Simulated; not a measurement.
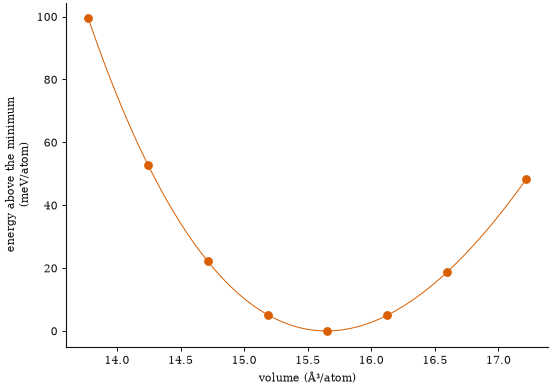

The picture above shows the energy above the minimum against volume.

Method: third-order Birch-Murnaghan fit to density functional energies at scaled volumes of the given relaxed cell, shape and atoms relaxed at each volume (as far as symmetry leaves them free); energies count from the fitted minimum; plane waves with PAW datasets, Γ-centred k mesh. Level: r2SCAN, no spin polarisation.

For which of these solids was it computed?
A. TiAl₃, I4/mmm (No. 139)
B. MgO, Fm-3m (No. 225)
C. AlCu₃, Fm-3m (No. 225)

Answer. A, TiAl₃: energy above the minimum from 0.0 meV/atom to 99.4 meV/atom, V0 15.65 Å³/atom, B0 115 GPa. The others give: AlCu₃, energy above the minimum from 0.0 meV/atom to 104.5 meV/atom, V0 12.08 Å³/atom, B0 151 GPa; MgO, energy above the minimum from 0.0 meV/atom to 86.5 meV/atom, V0 9.291 Å³/atom, B0 167 GPa.

Time and hardware: 24 of the runs behind this (inputs of 2 to 4 atoms) took 2.1 s to 3.7 min of wall time each (median 15 s), on one thread of various Arm Neoverse and Intel Xeon processors. The hosts were shared with other jobs. The program was a development build.
